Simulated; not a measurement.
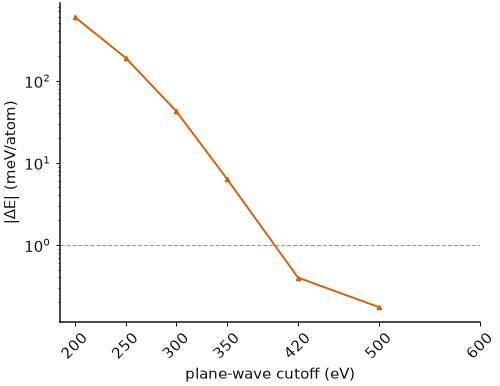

One cell, run at 7 values of the plane-wave cutoff (density cutoff scaled with it).
System: P (P2/m, 2 atoms in the cell).
Method: DFT PBE, scalar-relativistic, plane waves, PAW; 18×18×10 k-mesh, Gaussian smearing of 0.1 eV.
ΔE is the free energy less its value at the largest setting, 600 eV.
Dashed lines or grey bands mark the tolerance: 1 meV/atom.

What is enough for the free energy to 1 meV/atom?

Answer. The free energy is within 1 meV/atom of the largest setting's value from 420 eV on. It is off by 590 meV/atom at 200 eV, 42 meV/atom at 300 eV and 6.3 meV/atom at 350 eV (always above it). The smaller bases give higher energies, which fall towards the limit as the basis grows.

Cost: 7 timed runs behind this (PBE single point; inputs of 2 atoms) took 5.8 to 18 s of wall time each (median 10 s), on 2 threads of Arm Neoverse N1. The hosts were shared, so the times are rough. The program was a development build.
